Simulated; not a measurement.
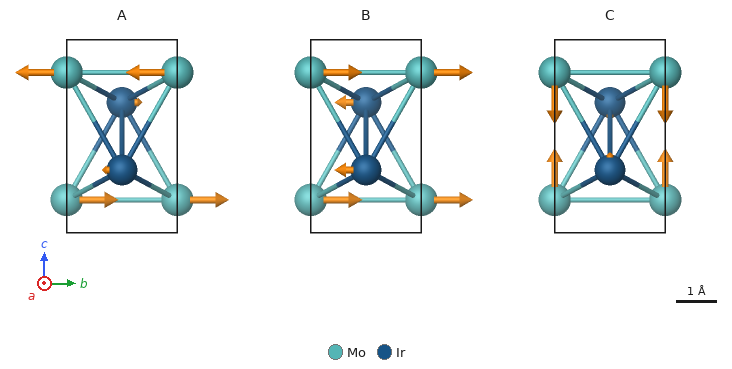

Modes of a crystal of MoIr, space group Pmma (No. 51), at the zone centre. Displacements are drawn as orange arrows; their common scale and sign are arbitrary. The picture is a ball-and-stick view of the cell of the calculation, seen along the a axis.

The calculation used an electronic-structure code, DFT PBE, scalar-relativistic, plane waves, PAW.

The frequencies depend somewhat on the k-mesh and the smearing.

**Which are infrared-active and which Raman-active?**

A is B₃g, Raman-active by symmetry (143 cm⁻¹). B is B₂u, infrared-active by symmetry (169 cm⁻¹). C is A_g, Raman-active by symmetry (215 cm⁻¹). The crystal has a centre of inversion, so no mode is both. In a metal the free carriers screen the infrared response.

Time and hardware: the PBE phonon run behind this took 30 min of wall time on one thread of Intel Xeon at 2.5 GHz (Skylake/Cascade Lake), with a peak memory of 1.8 GiB. The host was shared, so the time is rough. The program was a development build.
